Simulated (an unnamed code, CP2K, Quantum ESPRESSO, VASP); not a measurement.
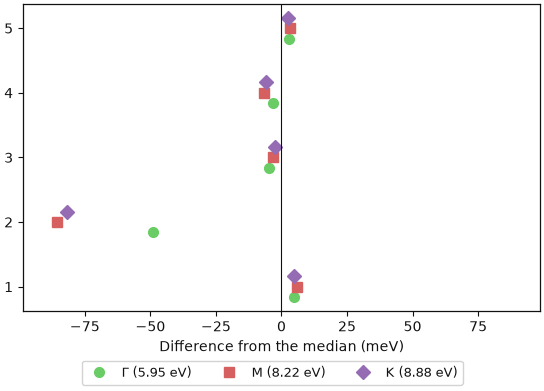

Lowest conduction level at each named k point, counted from the valence-band top at K, for SiO$_{2}$, space group P3_121 (No. 152), 9 atoms in the cell; a = 4.915 Å, c = 5.431 Å (hexagonal axes). Five runs by four programs used PBE (no spin polarisation, no spin-orbit coupling) on the same cell and 6×6×5 k mesh. The plot shows each result less the median of the plane-wave and all-electron runs, which the legend gives. The cell is at 6 GPa in the unnamed code.

Q: The programs are the unnamed code, unnamed-code LAPW, CP2K, Quantum ESPRESSO and VASP. Which number lies farthest out, and which program is it likely to be?

A: Number 2, off by −86 meV at M; it is CP2K (local basis). The numbers: 1 unnamed-code LAPW; 2 CP2K; 3 the unnamed code; 4 VASP; 5 Quantum ESPRESSO.

The plane-wave and all-electron programs (unnamed code, unnamed-code LAPW, VASP and Quantum ESPRESSO) agree within 13 meV at these points. CP2K departs by up to −86 meV (at M).

| program | kind | valence electrons | Γ (eV) | M (eV) | K (eV) |
| --- | --- | --- | --- | --- | --- |
| unnamed-code LAPW | all-electron | – | 5.956 | 8.222 | 8.882 |
| CP2K | local basis | 48 | 5.902 | 8.130 | 8.795 |
| unnamed code | plane waves | 48 | 5.947 | 8.213 | 8.875 |
| VASP | plane waves | 48 | 5.948 | 8.209 | 8.871 |
| Quantum ESPRESSO | plane waves | 48 | 5.954 | 8.219 | 8.879 |

Settings. all-electron LAPW, Fermi-Dirac smearing of 0.05 eV (unnamed code). POTENTIAL_UZH Si GTH-PBE-q4, O GTH-PBE-q6; TZVP-MOLOPT-PBE-GTH basis, Fermi-Dirac smearing of 0.05 eV (CP2K). Unnamed-code PAW, 420 eV cutoff, Fermi-Dirac smearing of 0.05 eV (unnamed code). VASP PAW PBE potentials, release 64 (Si, O), 520 eV cutoff, Fermi-Dirac smearing of 0.05 eV (VASP). SSSP 1.3 efficiency PBE, 748 eV cutoff, Fermi-Dirac smearing of 0.05 eV (Quantum ESPRESSO).

LDA, GGA and most meta-GGA functionals understate gaps. CP2K: the basis of atomic orbitals isn't converged, which shifts gaps and empty levels.

Wall times with 9 atoms in the input: PBE single point in the unnamed code (2 runs), 2.4 to 29 s each on 4 to 8 threads. They ran on various Arm Neoverse and Intel Xeon processors. Each time covers all that its run computed. The hosts were shared, and the unnamed code was a development build. Quantum ESPRESSO was version 7.5.
